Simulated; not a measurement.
# Single-point calculation of Fe3N (part 2 of 2)

Continued. System: Fe3N (8 atoms in the cell). Method: DFT, LDA, plane waves, PAW, Ueff = 5.3 eV on Fe d, spin-polarised; cutoff 420 eV, 5×5×5 k-mesh, Fermi–Dirac smearing of 0.05 eV, collinear spins. The structure derives from an entry of the Crystallography Open Database. Some settings of this run were made unusual or wrong on purpose.

Geometry of the input (Å; fractional positions):
```
4.7890  0.0000  0.0000
-2.3945  4.1474  0.0000
0.0000  0.0000  4.4100
Fe 0.3333  0.3333  0.0000
Fe 0.6667  0.0000  0.0000
Fe 0.0000  0.6667  0.0000
Fe 0.6667  0.6667  0.5000
Fe 0.0000  0.3333  0.5000
Fe 0.3333  0.0000  0.5000
N  0.3333  0.6667  0.2500
N  0.6667  0.3333  0.7500
```

### Log, continued
```
SCF iter   1: F=—  HF=-27243.276899 eV  |F-HF|=—  |Δ(HF+E_count)|=         —  Δρ=3.41e-2 (↑3.41e-2 ↓2.84e-2)  dr2=1.56e0  dr2_m=4.77e-1  M=20.201 μB ∫|m|=20.787 μB  β_m=0.30  ethr=1.47e-3  ⟨swp⟩=1.3  Hψ=10380  notcnv=0
Mixer restart at iter 1: flushing history
preconditioner: auto → Kerker (q_TF=auto, 2.816 Å⁻¹)  [metal: Δε(μ)=0.010 eV  Ē_g=11.953 eV  σ=0.050 eV  W_gap=0.05  n_scr=26 (ndim 8)  ℏωp=30.2 eV  f_vac=0.000  D(μ)=5.65/eV (n_scr^D=70)]
spin=Collinear: Kerker preconditioning applied to the charge; magnetization (m = ρ↑ − ρ↓) channel mixes plain (no charge-response kernel on spin).
spin-set hold released at iteration 1 (the charge has settled, or the pull on large starting moments outlasts its swing): the magnetisation degrees of freedom join the quasi-Newton model from the next iteration; the mixer history was flushed
SCF iter   2: F=—  HF=-27243.791888 eV  |F-HF|=—  |Δ(HF+E_count)|=   5.15e-1  Δρ=2.34e-2 (↑2.34e-2 ↓2.33e-2)  dr2=4.09e-1  dr2_m=3.47e-1  M=19.796 μB ∫|m|=20.496 μB  β_m=0.62  ethr=1.47e-3  ⟨swp⟩=2.1  Hψ=3293  notcnv=0
SCF iter   3: F=—  HF=-27244.925795 eV  |F-HF|=—  |Δ(HF+E_count)|=    1.13e0  Δρ=1.61e-2 (↑1.02e-2 ↓1.61e-2)  dr2=1.00e-1  dr2_m=1.13e-1  M=18.800 μB ∫|m|=19.769 μB  β_m=0.81  ethr=3.86e-4  ⟨swp⟩=3.2  Hψ=4380  notcnv=0  defer=152
SCF iter   4: F=—  HF=-27245.179595 eV  |F-HF|=—  |Δ(HF+E_count)|=   2.54e-1  Δρ=8.92e-3 (↑8.30e-3 ↓8.92e-3)  dr2=1.21e-1  dr2_m=8.84e-3  M=18.617 μB ∫|m|=19.631 μB  β_m=0.80  ethr=9.47e-5  ⟨swp⟩=3.0  Hψ=4607  notcnv=0  defer=267
SCF iter   5: F=—  HF=-27245.212793 eV  |F-HF|=—  |Δ(HF+E_count)|=   3.32e-2  Δρ=7.72e-3 (↑2.40e-3 ↓7.72e-3)  dr2=4.30e-2  dr2_m=8.48e-3  M=18.521 μB ∫|m|=19.520 μB  β_m=0.90  ethr=9.47e-5  ⟨swp⟩=2.6  Hψ=4463  notcnv=0  defer=278
SCF iter   6: F=—  HF=-27245.345456 eV  |F-HF|=—  |Δ(HF+E_count)|=   1.33e-1  Δρ=7.48e-3 (↑1.90e-3 ↓7.48e-3)  dr2=1.53e-2  dr2_m=1.26e-2  M=18.595 μB ∫|m|=19.533 μB  β_m=0.95  ethr=4.06e-5  ⟨swp⟩=2.4  Hψ=3557  notcnv=0  defer=278
SCF iter   7: F=—  HF=-27245.578416 eV  |F-HF|=—  |Δ(HF+E_count)|=   2.33e-1  Δρ=1.11e-2 (↑1.46e-3 ↓1.11e-2)  dr2=3.84e-2  dr2_m=2.60e-2  M=18.588 μB ∫|m|=19.419 μB  β_m=0.98  ethr=1.45e-5  ⟨swp⟩=2.2  Hψ=3983  notcnv=0  defer=278
SCF iter   8: F=—  HF=-27245.712848 eV  |F-HF|=—  |Δ(HF+E_count)|=   1.34e-1  Δρ=1.48e-2 (↑2.66e-3 ↓1.48e-2)  dr2=9.02e-2  dr2_m=4.98e-2  M=18.537 μB ∫|m|=19.321 μB  β_m=0.99  ethr=1.45e-5  ⟨swp⟩=2.1  Hψ=3409  notcnv=0  defer=278
SCF iter   9: F=—  HF=-27245.743679 eV  |F-HF|=—  |Δ(HF+E_count)|=   3.08e-2  Δρ=1.26e-2 (↑3.17e-3 ↓1.26e-2)  dr2=7.58e-2  dr2_m=3.69e-2  M=18.468 μB ∫|m|=19.201 μB  β_m=0.26  ethr=1.45e-5  ⟨swp⟩=2.6  Hψ=4223  notcnv=0  defer=274
SCF iter  10: F=—  HF=-27245.786840 eV  |F-HF|=—  |Δ(HF+E_count)|=   4.32e-2  Δρ=6.73e-3 (↑1.60e-3 ↓6.73e-3)  dr2=9.47e-3  dr2_m=1.13e-2  M=18.434 μB ∫|m|=19.116 μB  β_m=1.00  ethr=1.45e-5  ⟨swp⟩=2.3  Hψ=4171  notcnv=0  defer=275
SCF iter  11: F=—  HF=-27245.930370 eV  |F-HF|=—  |Δ(HF+E_count)|=   1.44e-1  Δρ=5.10e-3 (↑4.06e-3 ↓5.10e-3)  dr2=1.40e-2  dr2_m=1.05e-2  M=18.214 μB ∫|m|=18.824 μB  β_m=1.00  ethr=8.93e-6  ⟨swp⟩=2.2  Hψ=4497  notcnv=0  defer=275
SCF iter  12: F=—  HF=-27245.840510 eV  |F-HF|=—  |Δ(HF+E_count)|=   8.99e-2  Δρ=5.45e-3 (↑1.33e-3 ↓5.45e-3)  dr2=5.62e-3  dr2_m=6.13e-3  M=18.352 μB ∫|m|=19.037 μB  β_m=0.59  ethr=8.93e-6  ⟨swp⟩=2.1  Hψ=4378  notcnv=0  defer=275
SCF iter  13: F=—  HF=-27245.959232 eV  |F-HF|=—  |Δ(HF+E_count)|=   1.19e-1  Δρ=4.53e-3 (↑5.95e-4 ↓4.53e-3)  dr2=8.43e-3  dr2_m=4.05e-3  M=18.169 μB ∫|m|=18.801 μB  β_m=1.00  ethr=5.30e-6  ⟨swp⟩=2.4  Hψ=4377  notcnv=0  defer=275
SCF iter  14: F=—  HF=-27245.905062 eV  |F-HF|=—  |Δ(HF+E_count)|=   5.42e-2  Δρ=5.08e-3 (↑2.17e-3 ↓5.08e-3)  dr2=5.89e-3  dr2_m=7.17e-3  M=18.007 μB ∫|m|=18.524 μB  β_m=1.00  ethr=5.30e-6  ⟨swp⟩=2.4  Hψ=4606  notcnv=0  defer=275
SCF iter  15: F=—  HF=-27245.971939 eV  |F-HF|=—  |Δ(HF+E_count)|=   6.69e-2  Δρ=3.35e-3 (↑1.04e-3 ↓3.35e-3)  dr2=3.79e-3  dr2_m=2.26e-3  M=18.090 μB ∫|m|=18.641 μB  β_m=1.00  ethr=5.30e-6  ⟨swp⟩=2.5  Hψ=4323  notcnv=0  defer=275
SCF iter  16: F=—  HF=-27245.980972 eV  |F-HF|=—  |Δ(HF+E_count)|=   9.03e-3  Δρ=2.86e-3 (↑6.41e-4 ↓2.86e-3)  dr2=1.94e-3  dr2_m=1.76e-3  M=18.135 μB ∫|m|=18.734 μB  β_m=1.00  ethr=3.58e-6  ⟨swp⟩=2.1  Hψ=4191  notcnv=0  defer=275
SCF iter  17: F=—  HF=-27245.990680 eV  |F-HF|=—  |Δ(HF+E_count)|=   9.71e-3  Δρ=3.35e-3 (↑3.50e-4 ↓3.35e-3)  dr2=2.56e-3  dr2_m=2.26e-3  M=18.146 μB ∫|m|=18.752 μB  β_m=1.00  ethr=1.83e-6  ⟨swp⟩=1.9  Hψ=3299  notcnv=0  defer=275
SCF iter  18: F=—  HF=-27245.969645 eV  |F-HF|=—  |Δ(HF+E_count)|=   2.10e-2  Δρ=2.10e-3 (↑6.71e-4 ↓2.10e-3)  dr2=2.01e-3  dr2_m=8.54e-4  M=18.123 μB ∫|m|=18.719 μB  β_m=1.00  ethr=1.83e-6  ⟨swp⟩=2.0  Hψ=3851  notcnv=0  defer=275
SCF iter  19: F=—  HF=-27245.971554 eV  |F-HF|=—  |Δ(HF+E_count)|=   1.91e-3  Δρ=2.06e-3 (↑3.46e-4 ↓2.06e-3)  dr2=1.12e-3  dr2_m=8.20e-4  M=18.124 μB ∫|m|=18.718 μB  β_m=0.46  ethr=1.83e-6  ⟨swp⟩=2.3  Hψ=3162  notcnv=0  defer=275
SCF iter  20: F=—  HF=-27245.964298 eV  |F-HF|=—  |Δ(HF+E_count)|=   7.26e-3  Δρ=1.14e-3 (↑2.03e-4 ↓1.14e-3)  dr2=3.65e-4  dr2_m=2.77e-4  M=18.105 μB ∫|m|=18.694 μB  β_m=1.00  ethr=1.06e-6  ⟨swp⟩=2.4  Hψ=3761  notcnv=0  defer=275
SCF iter  21: F=—  HF=-27245.965483 eV  |F-HF|=—  |Δ(HF+E_count)|=   1.18e-3  Δρ=1.32e-3 (↑3.54e-4 ↓1.32e-3)  dr2=6.36e-4  dr2_m=3.30e-4  M=18.103 μB ∫|m|=18.694 μB  β_m=1.00  ethr=3.44e-7  ⟨swp⟩=2.5  Hψ=3865  notcnv=0  defer=275
SCF iter  22: F=—  HF=-27245.965188 eV  |F-HF|=—  |Δ(HF+E_count)|=   2.95e-4  Δρ=1.23e-3 (↑3.87e-4 ↓1.23e-3)  dr2=5.49e-4  dr2_m=3.18e-4  M=18.105 μB ∫|m|=18.699 μB  β_m=1.00  ethr=3.44e-7  ⟨swp⟩=2.0  Hψ=3147  notcnv=0  defer=275
SCF iter  23: F=—  HF=-27245.963730 eV  |F-HF|=—  |Δ(HF+E_count)|=   1.46e-3  Δρ=7.88e-4 (↑2.33e-4 ↓7.88e-4)  dr2=2.83e-4  dr2_m=1.15e-4  M=18.101 μB ∫|m|=18.692 μB  β_m=1.00  ethr=3.44e-7  ⟨swp⟩=2.1  Hψ=2988  notcnv=0  defer=275
SCF iter  24: F=—  HF=-27245.963880 eV  |F-HF|=—  |Δ(HF+E_count)|=   1.49e-4  Δρ=6.57e-4 (↑4.60e-5 ↓6.57e-4)  dr2=1.00e-4  dr2_m=8.69e-5  M=18.099 μB ∫|m|=18.692 μB  β_m=1.00  ethr=2.67e-7  ⟨swp⟩=2.2  Hψ=3852  notcnv=0  defer=275
SCF iter  25: F=—  HF=-27245.963572 eV  |F-HF|=—  |Δ(HF+E_count)|=   3.08e-4  Δρ=3.99e-4 (↑6.88e-5 ↓3.99e-4)  dr2=5.65e-5  dr2_m=2.96e-5  M=18.097 μB ∫|m|=18.687 μB  β_m=1.00  ethr=9.48e-8  ⟨swp⟩=2.3  Hψ=3593  notcnv=0  defer=275
SCF iter  26: F=—  HF=-27245.963769 eV  |F-HF|=—  |Δ(HF+E_count)|=   1.97e-4  Δρ=2.89e-4 (↑7.86e-5 ↓2.89e-4)  dr2=5.02e-5  dr2_m=1.33e-5  M=18.097 μB ∫|m|=18.689 μB  β_m=1.00  ethr=5.33e-8  ⟨swp⟩=2.2  Hψ=3728  notcnv=0  defer=275
SCF iter  27: F=—  HF=-27245.964072 eV  |F-HF|=—  |Δ(HF+E_count)|=   3.04e-4  Δρ=2.72e-4 (↑3.71e-5 ↓2.72e-4)  dr2=2.51e-5  dr2_m=1.40e-5  M=18.097 μB ∫|m|=18.689 μB  β_m=1.00  ethr=4.73e-8  ⟨swp⟩=2.0  Hψ=3407  notcnv=0  defer=275
SCF iter  28: F=—  HF=-27245.964246 eV  |F-HF|=—  |Δ(HF+E_count)|=   1.73e-4  Δρ=2.72e-4 (↑4.52e-5 ↓2.72e-4)  dr2=2.22e-5  dr2_m=1.46e-5  M=18.097 μB ∫|m|=18.690 μB  β_m=1.00  ethr=2.37e-8  ⟨swp⟩=2.0  Hψ=3303  notcnv=0  defer=275
SCF iter  29: F=—  HF=-27245.964522 eV  |F-HF|=—  |Δ(HF+E_count)|=   2.76e-4  Δρ=3.12e-4 (↑3.16e-5 ↓3.12e-4)  dr2=3.23e-5  dr2_m=1.90e-5  M=18.094 μB ∫|m|=18.687 μB  β_m=1.00  ethr=2.10e-8  ⟨swp⟩=2.2  Hψ=3504  notcnv=0  defer=275
SCF iter  30: F=—  HF=-27245.964713 eV  |F-HF|=—  |Δ(HF+E_count)|=   1.91e-4  Δρ=2.93e-4 (↑3.00e-5 ↓2.93e-4)  dr2=2.77e-5  dr2_m=1.68e-5  M=18.093 μB ∫|m|=18.687 μB  β_m=0.19  ethr=2.10e-8  ⟨swp⟩=2.1  Hψ=3645  notcnv=0  defer=275
SCF iter  31: F=—  HF=-27245.964492 eV  |F-HF|=—  |Δ(HF+E_count)|=   2.21e-4  Δρ=2.79e-4 (↑4.19e-5 ↓2.79e-4)  dr2=2.42e-5  dr2_m=1.60e-5  M=18.094 μB ∫|m|=18.687 μB  β_m=0.67  ethr=2.10e-8  ⟨swp⟩=2.1  Hψ=2981  notcnv=0  defer=275
SCF iter  32: F=—  HF=-27245.963966 eV  |F-HF|=—  |Δ(HF+E_count)|=   5.26e-4  Δρ=2.40e-4 (↑1.96e-5 ↓2.40e-4)  dr2=1.67e-5  dr2_m=1.15e-5  M=18.096 μB ∫|m|=18.689 μB  β_m=0.79  ethr=2.10e-8  ⟨swp⟩=2.4  Hψ=3744  notcnv=0  defer=275
SCF iter  33: F=—  HF=-27245.963420 eV  |F-HF|=—  |Δ(HF+E_count)|=   5.46e-4  Δρ=1.70e-4 (↑3.69e-5 ↓1.70e-4)  dr2=9.04e-6  dr2_m=5.84e-6  M=18.098 μB ∫|m|=18.691 μB  β_m=0.66  ethr=1.58e-8  ⟨swp⟩=2.6  Hψ=3895  notcnv=0  defer=275
SCF iter  34: F=—  HF=-27245.963096 eV  |F-HF|=—  |Δ(HF+E_count)|=   3.24e-4  Δρ=7.67e-5 (↑2.59e-5 ↓7.67e-5)  dr2=1.94e-6  dr2_m=1.32e-6  M=18.100 μB ∫|m|=18.691 μB  β_m=1.00  ethr=8.53e-9  ⟨swp⟩=3.0  Hψ=4294  notcnv=0  defer=275
SCF iter  35: F=—  HF=-27245.963013 eV  |F-HF|=—  |Δ(HF+E_count)|=   8.35e-5  Δρ=3.67e-5 (↑1.32e-5 ↓3.67e-5)  dr2=1.26e-6  dr2_m=3.87e-7  M=18.103 μB ∫|m|=18.692 μB  β_m=1.00  ethr=1.83e-9  ⟨swp⟩=3.1  Hψ=4859  notcnv=0  defer=275
SCF iter  36: F=—  HF=-27245.963020 eV  |F-HF|=—  |Δ(HF+E_count)|=   7.41e-6  Δρ=4.11e-5 (↑1.43e-5 ↓4.11e-5)  dr2=1.49e-6  dr2_m=1.89e-7  M=18.102 μB ∫|m|=18.692 μB  β_m=1.00  ethr=1.18e-9  ⟨swp⟩=2.4  Hψ=3813  notcnv=0  defer=275
SCF iter  37: F=—  HF=-27245.963018 eV  |F-HF|=—  |Δ(HF+E_count)|=   2.43e-6  Δρ=2.67e-5 (↑4.75e-6 ↓2.67e-5)  dr2=5.01e-7  dr2_m=1.12e-7  M=18.103 μB ∫|m|=18.692 μB  β_m=1.00  ethr=1.18e-9  ⟨swp⟩=2.1  Hψ=3365  notcnv=0  defer=275
SCF iter  38: F=—  HF=-27245.963019 eV  |F-HF|=—  |Δ(HF+E_count)|=   7.75e-7  Δρ=2.16e-5 (↑2.63e-6 ↓2.16e-5)  dr2=3.05e-7  dr2_m=8.10e-8  M=18.103 μB ∫|m|=18.692 μB  β_m=1.00  ethr=4.72e-10  ⟨swp⟩=2.1  Hψ=2559  notcnv=0  defer=275
SCF iter  39: F=—  HF=-27245.963015 eV  |F-HF|=—  |Δ(HF+E_count)|=   3.44e-6  Δρ=5.91e-6 (↑5.82e-7 ↓5.91e-6)  dr2=7.75e-9  dr2_m=6.84e-9  M=18.103 μB ∫|m|=18.692 μB  β_m=1.00  ethr=2.88e-10  ⟨swp⟩=2.6  Hψ=3819  notcnv=0  defer=275
SCF iter  40: F=—  HF=-27245.963015 eV  |F-HF|=—  |Δ(HF+E_count)|=   3.74e-7  Δρ=4.28e-6 (↑8.02e-7 ↓4.28e-6)  dr2=5.46e-9  dr2_m=3.53e-9  M=18.103 μB ∫|m|=18.692 μB  β_m=1.00  ethr=7.31e-12  ⟨swp⟩=3.0  Hψ=4300  notcnv=0  defer=275
SCF iter  41: F=—  HF=-27245.963015 eV  |F-HF|=—  |Δ(HF+E_count)|=   2.17e-7  Δρ=2.51e-6 (↑4.32e-7 ↓2.51e-6)  dr2=2.60e-9  dr2_m=1.15e-9  M=18.103 μB ∫|m|=18.692 μB  β_m=1.00  ethr=5.15e-12  ⟨swp⟩=3.2  Hψ=4566  notcnv=0  defer=275
SCF iter  42: F=—  HF=-27245.963015 eV  |F-HF|=—  |Δ(HF+E_count)|=   7.35e-8  Δρ=2.43e-6 (↑6.30e-7 ↓2.43e-6)  dr2=2.25e-9  dr2_m=1.08e-9  M=18.104 μB ∫|m|=18.692 μB  β_m=1.00  ethr=2.46e-12  ⟨swp⟩=3.5  Hψ=5221  notcnv=0  defer=275
SCF iter  43: F=—  HF=-27245.963015 eV  |F-HF|=—  |Δ(HF+E_count)|=   2.87e-8  Δρ=2.63e-6 (↑2.78e-7 ↓2.63e-6)  dr2=2.04e-9  dr2_m=1.31e-9  M=18.104 μB ∫|m|=18.692 μB  β_m=1.00  ethr=2.12e-12  ⟨swp⟩=2.4  Hψ=3804  notcnv=0  defer=275
SCF iter  44: F=—  HF=-27245.963015 eV  |F-HF|=—  |Δ(HF+E_count)|=   2.46e-8  Δρ=2.41e-6 (↑1.65e-7 ↓2.41e-6)  dr2=1.64e-9  dr2_m=1.11e-9  M=18.104 μB ∫|m|=18.692 μB  β_m=1.00  ethr=1.92e-12  ⟨swp⟩=2.5  Hψ=3901  notcnv=0  defer=275
SCF iter  45: F=—  HF=-27245.963015 eV  |F-HF|=—  |Δ(HF+E_count)|=   1.19e-7  Δρ=4.62e-7 (↑9.63e-8 ↓4.62e-7)  dr2=8.96e-11  dr2_m=3.86e-11  M=18.104 μB ∫|m|=18.692 μB  β_m=1.00  ethr=1.55e-12  ⟨swp⟩=3.2  Hψ=4906  notcnv=0  defer=275
SCF iter  46: F=—  HF=-27245.963015 eV  |F-HF|=—  |Δ(HF+E_count)|=   3.35e-9  Δρ=1.19e-7 (↑2.38e-8 ↓1.19e-7)  dr2=6.23e-12  dr2_m=2.68e-12  M=18.104 μB ∫|m|=18.692 μB  β_m=1.00  ethr=1.00e-12  ⟨swp⟩=4.3  Hψ=11044  notcnv=0
SCF iter  47: F=-27245.963015 eV  HF=-27245.963015 eV  |F-HF|=7.28e-12  |Δ(HF+E_count)|=  8.73e-11  Δρ=8.63e-8 (↑3.02e-8 ↓8.63e-8)  dr2=7.56e-12  dr2_m=9.96e-13  M=18.104 μB ∫|m|=18.692 μB  ethr=1.00e-12  ⟨swp⟩=5.1  Hψ=8738  notcnv=0
the last iteration of the SCF fills more bands at one k-point than at another: 62 at σ=↑ k=2 and 63 at σ=↑ k=0; 43 at σ=↓ k=2 and 45 at σ=↓ k=0 (a band counts as filled where it holds over half of its capacity, the bands of one level by their mean; [...]
The SCF converged. Along the directions that its mixing steps explored, a Ritz value of the dielectric operator 1 − χ₀K read negative at each of the last 4 readings (its real part and the size of its imaginary part sum to between -0.34 and -0.32).
SCF 1 converged in 47 iterations: F = -27245.963015 eV  dr2 = 7.56e-12
  greatest PAW one-centre occupation: 1.006 electrons in one spin orbital (limit 2), on the Fe atom at site 5 (counted from 0), in its partial waves of l = 1
```

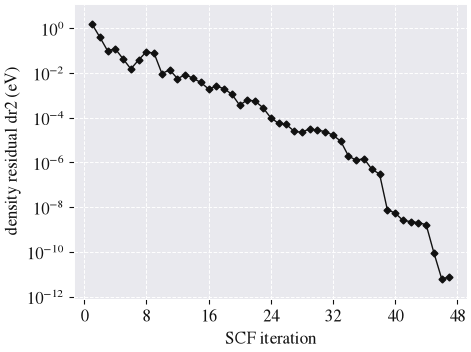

**Figure 1.** Convergence of the self-consistent field: density residual dr2 against the SCF iteration. The residual falls unevenly and jumps up by a factor of two or more 2 times on the way down.

```
No search for a lower state was made along the close's negative reading: the deck asks for none (scf.lower_state_search: off) (following: asked_to_warn; scf.lower_state_search in the input reference).
SCF converged after 47 iterations
Magnetization: 18.1035 μB (62.0518 up, 43.9482 down)
Absolute magnetization: 18.6969 μB (∫|ρ↑−ρ↓|, with the PAW one-centre terms)
Spin contamination: 0.5576 ħ² per cell (⟨S²⟩ above its minimum at these occupations)
Per-site moments (μB) at R_I (Å): [(2.746499968711855, 0.8002971190276768), (2.7464999687118534, 0.8002971190276768), (2.746499968711854, 0.8002971190276768), (2.746499968711853, 0.8002971190276768), (2.7464999687118548, 0.8002971190276768), (2.746499968711855, 0.8002971190276769), (0.04966669797413731, 0.8002971190276768), (0.04966669797413699, 0.8002971190276768)]
Free energy (F): -27245.963015 eV
Harris-Foulkes:  -27245.963015 eV  (|F-HF|=7.28e-12)
Internal energy: -27245.931596 eV  (E = F + TS)
E sigma→0 (E₀):  -27245.947305 eV
Entropy (-TS):   -0.031418 eV (-3.927 meV/atom)
Fermi energy:    16.298487 eV
--- Per-component energies (eV) ---
  E_band       = -1511.193383
  E_kinetic    = 2351.759133
  E_local      = -14012.934085  (includes V_loc(G=0)·N_el)
  E_nonlocal   = 1478.463333
  E_hartree    = 5829.618062
  E_xc         = -811.889607
  E_vxc        = -1048.799778  (∫ρ·V_xc dr)
  E_hubbard    = 14.151705  (on-site DFT+U / exact-exchange correction)
  E_vhub       = -77.591236  (the Hubbard potential's part of the band-sum identity)
  E_paw        = -8091.433424  (= ΣΔE_a)
  E_vpaw       = -1861.332454  (= ΣTr[D̂ρ^β])
  E_aug_tail   = 0.005899  (compensation charges beyond the density's cutoff)
  E_ewald      = -14006.241915
  E_core_change = 2.569302  (= ΣΔE_core)
  E_smearing   = -0.031418  (= −TS)
  E_closure    = -0.000000  (closes the sum)
  Σ components = -27245.963015   (vs F -27245.963015, Δ=0.00e0)
--- Forces (eV/Å), atoms counted from 1 ---
  atom   1  Fe    -0.32121919    -0.55636795    -0.00000000
  atom   2  Fe     0.64243837     0.00000000    -0.00000000
  atom   3  Fe    -0.32121919     0.55636795     0.00000000
  atom   4  Fe     0.32121919     0.55636795    -0.00000000
  atom   5  Fe     0.32121919    -0.55636795     0.00000000
  atom   6  Fe    -0.64243837    -0.00000000     0.00000000
  atom   7  N      0.00000000     0.00000000     0.00000000
  atom   8  N     -0.00000000    -0.00000000     0.00000000
  max |Σ_I F_I| component: 9.25e-17 eV/Å
--- Stress (GPa, compression-positive) ---
       10.107911       0.000000       0.000000
        0.000000      10.107911       0.000000
       -0.000000      -0.000000      11.999340
  P = ⅓ Tr σ = 10.7384 GPa (107.384 kbar)
Occupation matrices written to [file]
```

### What the run reported

| quantity | value |
| --- | --- |
| outcome | converged |
| space group (tolerance 0.01 Å) | P6₃22 (182) |
| electrons treated | 106 |
| free energy | −27245.9630 eV |
| Fermi energy | 16.298 eV |
| net moment of the cell | 18.10 μB |
| integrated absolute moment | 18.70 μB |
| pressure | 10.74 GPa |
| largest force (length of the vector) | 0.642 eV/Å |
| hardware | 2 threads of Arm Neoverse V2, 24 GiB of memory available, shared host |
| wall time | 44 s (CPU time 85 s) |
| peak memory | 0.46 GiB |

Some settings of this run were drawn to be unusual or wrong. It converged; results that depend on the unusual settings are not reference values. The electronic state found may not be the lowest one. The program warns: a screening estimate came out negative during mixing.
